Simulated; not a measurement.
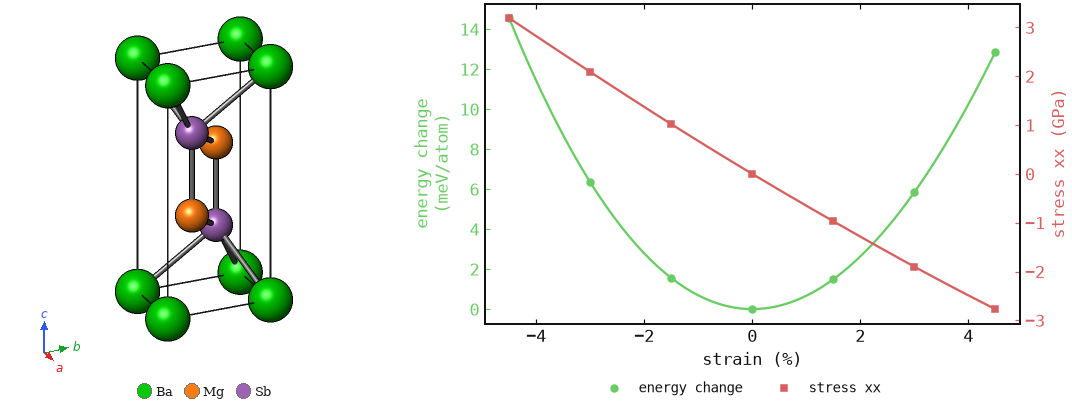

The plot gives the computed energy change and stress xx against strain for BaMg₂Sb₂, space group P-3m1 (No. 164). The cell is drawn beside the plot.

Starting cell:
```yaml
crystal:
  lattice:
    - [4.79057, 0.00000, 0.00000]
    - [-2.39529, 4.14876, 0.00000]
    - [0.00000, 0.00000, 8.19123]
  atoms:
    - { symbol: Ba, position: [0.00000, 0.00000, 0.00000] }
    - { symbol: Mg, position: [0.33333, 0.66667, 0.62323] }
    - { symbol: Mg, position: [0.66667, 0.33333, 0.37677] }
    - { symbol: Sb, position: [0.33333, 0.66667, 0.26936] }
    - { symbol: Sb, position: [0.66667, 0.33333, 0.73064] }
```

Method: energy, stress and cell of a relaxed crystal along a series of strains, atoms and what the cell freedom names relaxed within the symmetry; stress is positive in compression; plane waves with PAW datasets, Γ-centred k mesh; energies extrapolated to zero smearing. Level: r2SCAN, no spin polarisation.

wave cutoff 500 eV; k mesh 6×6×4; occupations Gaussian; smearing width 0.02 eV; strain kind uniaxial along a; cell freedom lengths b and c free, angles held.

Is the given structure stable along this path?

Yes: the energy rises on both sides of the starting structure, which is therefore a minimum along this path.

How does the stress xx vary with strain?

It falls from 3.19 GPa at strain −4.5 % to −2.77 GPa at 4.5 %, and changes sign near 0.0 %.

The computed values:

```tsv
strain (%)	energy change (meV/atom)	stress xx (GPa)
-4.5	14.55	3.19
-3.0	6.35	2.09
-1.5	1.56	1.02
0.0	0.00	0.00
1.5	1.49	-0.97
3.0	5.84	-1.90
4.5	12.86	-2.77
```

Wall time of the runs with 5 atoms in the input: r2SCAN single point, 18 s; r2SCAN cell relaxation (6 runs), 3.4 to 4.7 min each. They ran on one thread of Arm Neoverse V1. Launch command: `dft run input.yaml --threads 1 --pin off --max-ram 2560MiB --backend cpu --events-out ev --progress --plain --runs-dir out`. The times give a sense of scale, and aren't a controlled comparison. The hosts were shared, and the program was a development build.
